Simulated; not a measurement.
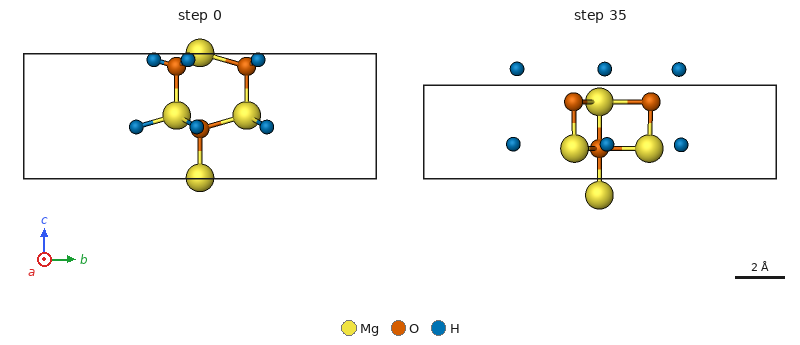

The structure of a wire of composition MgH$_{3}$O before (left) and after (right) a relaxation, at one scale.

The picture is a ball-and-stick view of the cell of the calculation, with the vacuum cut short, seen along the a axis.

Case: wire along [0 0 1], 8 atoms a period, capped with H.

Computed with DFT PBE, scalar-relativistic, plane waves, PAW.

Input file:
```yaml
crystal:
  lattice:
    - [15.2, 0.0, 0.0]
    - [0.0, 14.7, 0.0]
    - [0.0, 0.0, 5.1181270582]
  atoms:
    - { symbol: Mg, position: [0.5, 0.4955574009, 0.0061832458] }
    - { symbol: Mg, position: [0.3909510938, 0.4304565088, 0.5061832458] }
    - { symbol: Mg, position: [0.6090489062, 0.4304565088, 0.5061832458] }
    - { symbol: Mg, position: [0.5, 0.625759185, 0.5061832458] }
    - { symbol: O, position: [0.5, 0.4955574009, 0.3984167542] }
    - { symbol: O, position: [0.3909510938, 0.4304565088, 0.8984167542] }
    - { symbol: O, position: [0.6090489062, 0.4304565088, 0.8984167542] }
    - { symbol: O, position: [0.5, 0.625759185, 0.8984167542] }
    - { symbol: H, position: [0.3909510938, 0.3180251212, 0.4131251033] }
    - { symbol: H, position: [0.2967855651, 0.4866722026, 0.4131251033] }
    - { symbol: H, position: [0.6090489062, 0.3180251212, 0.4131251033] }
    - { symbol: H, position: [0.7032144349, 0.4866722026, 0.4131251033] }
    - { symbol: H, position: [0.4058344713, 0.6819748788, 0.4131251033] }
    - { symbol: H, position: [0.5941655287, 0.6819748788, 0.4131251033] }
    - { symbol: H, position: [0.3909510938, 0.3670504356, 0.9508972183] }
    - { symbol: H, position: [0.3378461154, 0.4621595454, 0.9508972183] }
    - { symbol: H, position: [0.6090489062, 0.3670504356, 0.9508972183] }
    - { symbol: H, position: [0.6621538846, 0.4621595454, 0.9508972183] }
    - { symbol: H, position: [0.4468950216, 0.6574622216, 0.9508972183] }
    - { symbol: H, position: [0.5531049784, 0.6574622216, 0.9508972183] }
basis:
  ecutwfc: 420
kpoints:
  mp_grid: { grid: [1, 1, 7] }
hamiltonian:
  xc: pbe
scf:
  occupations: { method: gaussian, width: 0.05 }
output:
  forces: true
  stress: true
  eigenvalues: true
  populations: true
  write_density: true
  write_potential: true
  elf: true
  volumetric_format: npy
relax:
  adjacent_minimum: "off"
  f_tol: 0.02
  max_steps: 45
  cell: { fix: [a, b, alpha, beta, gamma], stress_tol: 0.03 }
```

Command:
```bash
dft run input.yaml --threads 4 --pin off --max-ram 11264MiB --backend cpu --events-out ev --progress --plain --runs-dir out
```

Q: What changed between the two?

A: Over 32 accepted moves (35 points after the start) the energy falls by 7.951 eV per cell of the calculation. The largest force component goes from 2.2 to 0.014 eV/Å. The line search rejected the trial step at point 7 of the run, counted from 0. At 2 points the geometry stayed and the basis and grid were re-selected for the new cell (energy shift of 31.2 meV per cell of the calculation at most each time). The largest moves relative to the centre of the atoms, 1.77 Å, are those of H15 and H17. Largest moves by element: H 1.77 Å, Mg 0.72 Å, O 0.36 Å. Along the periodic axis the drawn cell goes c 5.118 → 3.826 Å (−25.3 %). Some distances before and after: O6–H15 0.970 → 2.687 Å, H10–H16 2.473 → 0.758 Å, O8–H19 0.970 → 2.668 Å, Mg1–O5 3.111 → 1.913 Å. New near contacts form, among them: H10–H16 (2.47 → 0.76 Å), H11–H17 (2.47 → 0.76 Å), H12–H18 (2.47 → 0.76 Å), H13–H19 (2.47 → 0.76 Å). Near contacts open, among them: Mg2–H10 (1.72 → 2.53 Å), Mg2–H9 (1.72 → 2.52 Å), Mg3–H11 (1.72 → 2.52 Å), Mg3–H12 (1.72 → 2.53 Å). Among the angles between lasting bonds that change: Mg1–O6–Mg2 106.1° → 87.9°, O5–Mg1–O6 106.1° → 90.0°, Mg1–O5–Mg2 106.1° → 90.0°. The run took 5.1 min on 4 threads of Intel(R) Xeon(R) Platinum 8488C (Sapphire Rapids), on a shared host, peak memory 1.6 GiB.
